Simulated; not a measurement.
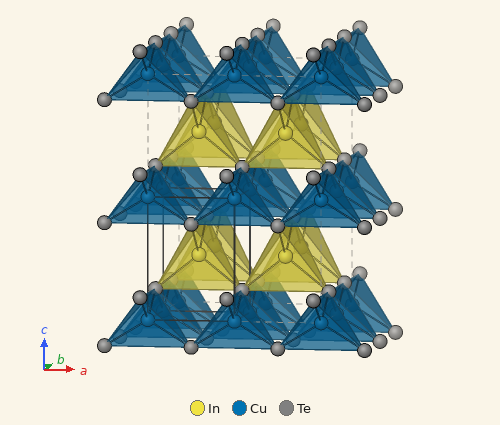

Polyhedra are drawn about Cu and In (bonds: Cu–Te below 2.9 Å and In–Te below 3.2 Å); other atoms are plain spheres.

System InCuTe₂ (space group P-4m2, No. 115); source of the atomic positions: the input geometry of an electronic-structure calculation (not necessarily at equilibrium).

Sharing among the drawn polyhedra:

| site | polyhedron | corner-sharing neighbours | edge-sharing | face-sharing | bond (Å) |
| --- | --- | --- | --- | --- | --- |
| Cu | CuTe4 tetrahedron | 12 | 0 | 0 | 2.59 |
| In | InTe4 tetrahedron | 12 | 0 | 0 | 2.82 |

They form a three-dimensional framework of corner-sharing tetrahedra.

The PBEsol single point behind this (4 atoms in its input) took 56 s of wall time on 4 threads of Arm Neoverse N1, with a peak memory of 0.88 GiB. The host was shared, so the time is rough. The program was a development build.
